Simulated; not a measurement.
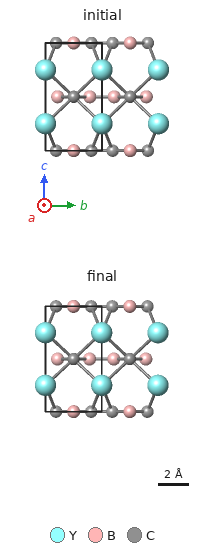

The structure of a crystal of YB$_{2}$C$_{2}$ (built on the database type) (coarse preliminary run) before (top) and after (bottom) a relaxation, at one scale.

Style: ball-and-stick. Shown: the cell of the calculation, repeated 1 × 2 × 1 with one cell outlined, along the a axis.

Case: structure listed in a database for this formula (P4_2/mmc, No. 131).

The calculation used DFT PBEsol, scalar-relativistic, plane waves, PAW.

The input:
```yaml
crystal:
  lattice:
    - [3.799495, 0.0, 0.0]
    - [0.0, 3.799495, 0.0]
    - [0.0, 0.0, 7.240068]
  atoms:
    - { symbol: "Y", position: [0.0, 0.0, 0.75] }
    - { symbol: "Y", position: [0.0, 0.0, 0.25] }
    - { symbol: B, position: [0.215483, 0.5, 0.0] }
    - { symbol: B, position: [0.784517, 0.5, 0.0] }
    - { symbol: B, position: [0.5, 0.215483, 0.5] }
    - { symbol: B, position: [0.5, 0.784517, 0.5] }
    - { symbol: C, position: [0.5, 0.187838, 0.0] }
    - { symbol: C, position: [0.5, 0.812162, 0.0] }
    - { symbol: C, position: [0.812162, 0.5, 0.5] }
    - { symbol: C, position: [0.187838, 0.5, 0.5] }
basis:
  ecutwfc: 420
kpoints:
  mp_grid: { grid: [4, 4, 4] }
hamiltonian:
  xc: pbesol
scf:
  occupations: { method: gaussian, width: 0.1 }
  lower_state_search: "off"
output:
  forces: true
  stress: true
  eigenvalues: true
relax:
  adjacent_minimum: "off"
  f_tol: 0.04
  max_steps: 70
  cell: { stress_tol: 0.4 }
```

Command:
```bash
dft run input.yaml --threads 1 --pin off --max-ram 2560MiB --backend cpu --events-out ev --progress --plain --runs-dir out
```

Q: Describe what moved and what it gained.

A: The energy falls by 5.4 meV per atom in 3 accepted moves (5 points after the start). Largest force component: 0.22 eV/Å at the start, 0.015 eV/Å at the end. The pressure goes from −4.62 to −0.01 GPa. The SCF was repeated twice at an unchanged geometry on a basis and grid sized afresh for the cell, which shifted the energy by 0.5 meV per atom at most. The atoms keep their places relative to the cell (all moves are under 0.005 Å). The volume changes by −3.2 %, with a = b 3.799 → 3.781 Å (−0.5 %), c 7.240 → 7.076 Å (−2.3 %). Near-neighbour distances that change, for instance: Y1–Y2 3.620 → 3.538 Å, Y1–C10 2.719 → 2.684 Å, Y1–B3 2.749 → 2.714 Å, C7–C8 1.427 → 1.417 Å. The space group stays P4_2/mmc (No. 131).

Limits of the set-up: the k-point mesh may be coarse for a cell with partly filled bands.

The PBEsol cell relaxation behind this (10 atoms in its input) took 27 s (wall time) on one thread of Arm Neoverse V2, with a peak memory of 0.38 GiB. The host was shared, so the time is rough. The program was a development build.
